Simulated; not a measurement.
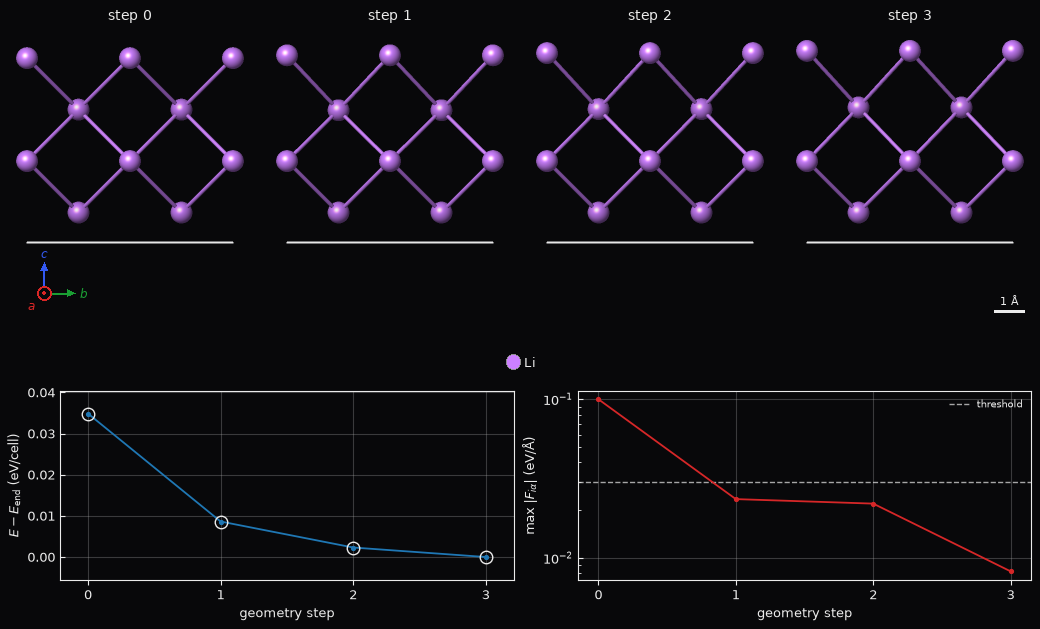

Frames of a constrained relaxation of a slab of composition Li (cut from the Im-3m phase), marked on the history of the run. A ball-and-stick model of the cell of the calculation, outlined in the plane, without the vacuum (origin shifted), seen along the a axis.

Case: clean slab, lower planes held. The slab is the (1 0 0) face of Li. 8 atoms are held fixed.

All numbers below come from DFT PBE, scalar-relativistic, plane waves, PAW. Set-up: plane-wave cutoff 420 eV; k-point mesh 3 × 3 × 1; occupations gaussian; smearing width 0.1 eV; no spin polarisation; dipole correction; atoms relaxed in a fixed cell; force threshold 0.03 eV/Å; at most 70 steps.

> Describe the path.

Over 3 geometry steps the energy falls by 34.9 meV per cell of the calculation. The largest force component left free by the constraints goes from 0.1 to 0.0082 eV/Å. The largest moves, 0.24 Å, are those of Li atoms. The lattice vectors keep their values. Near-neighbour distances that change, for instance: Li–Li 2.973 → 3.073 Å, Li–Li 2.973 → 3.015 Å. Among the angles between lasting bonds that change: Li–Li–Li 109.5° → 104.3°, Li–Li–Li 70.5° → 67.9°. From step 0 to 1: Li atoms move most (0.09 Å), energy −26.2 meV per cell of the calculation. From step 1 to 2: Li atoms move most (0.07 Å), energy −6.3 meV per cell of the calculation. From step 2 to 3: Li atoms move most (0.07 Å), energy −2.3 meV per cell of the calculation.

Run time: a run of the PBE relaxation behind this (16 atoms in its input) needed 26 s of wall time on 2 threads of Intel Xeon Platinum 8375C (Ice Lake), with a peak memory of 0.88 GiB. The command was `dft run input.yaml --threads 2 --pin off --max-ram 6144MiB --backend cpu --events-out ev --progress --plain --runs-dir out`. The host was shared with other jobs. The program was a development build.
